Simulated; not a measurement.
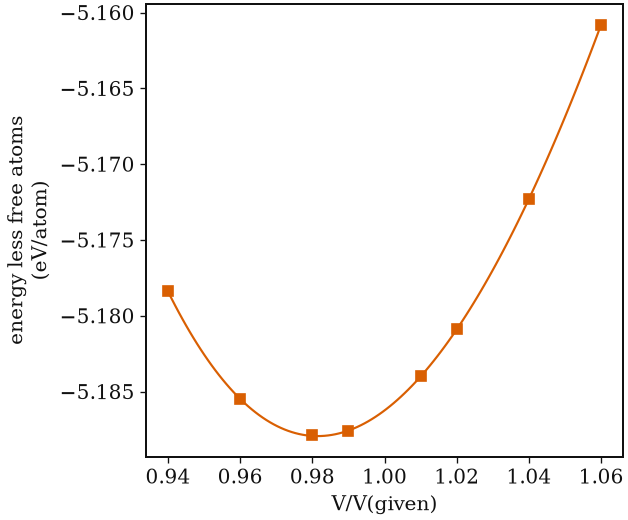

The picture above shows the energy less free atoms against V/V(given).

How it was computed, with an electronic-structure code: periodic Kohn-Sham DFT of a crystal at fixed atoms, scaled to the stated factor times the given cell; pressure positive in compression, energy less spherical unpolarised free atoms. Level: LDA.

For which of these solids was it computed?
A. Zr, Im-3m (No. 229), 23.7 Å³/atom
B. Ge, Fd-3m (No. 227), 22.6 Å³/atom
C. TaRu, P4/mmm (No. 123), 15.8 Å³/atom
D. YSe, Fm-3m (No. 225), 23.8 Å³/atom

B, Ge: energy less free atoms from −5.1879 eV/atom to −5.1608 eV/atom, V0 22.22 Å³/atom, B0 70.9 GPa. The others give: Zr, energy less free atoms from −8.0223 eV/atom to −7.8932 eV/atom; YSe, energy less free atoms from −6.5537 eV/atom to −6.4987 eV/atom; TaRu, energy less free atoms from −11.0338 eV/atom to −10.9601 eV/atom, V0 15.19 Å³/atom, B0 284 GPa.

For Ge, limits of the calculation: small gap, it may come from the mesh.

For TaRu, limits of the calculation: no spin-orbit coupling on heavy atoms; the atomic fractions, and in a volume scan the shape, are frozen while scaling, which makes layered, chain and framework solids too stiff.

For Zr, limits of the calculation: the volumes run don't bracket the minimum of the energy, so any equilibrium value is extrapolated.

Cost: 23 timed runs behind this needed 7.7 to 83 s of wall time each (median 26 s), on one thread of Arm Neoverse V2 or Intel Xeon Platinum 8488C (Sapphire Rapids). Launch command: `dft run input.yaml --threads 1 --pin off --max-ram 3072MiB --backend cpu --events-out ev --progress --plain --runs-dir out`. The hosts were shared, so the times are rough. The program was a development build.
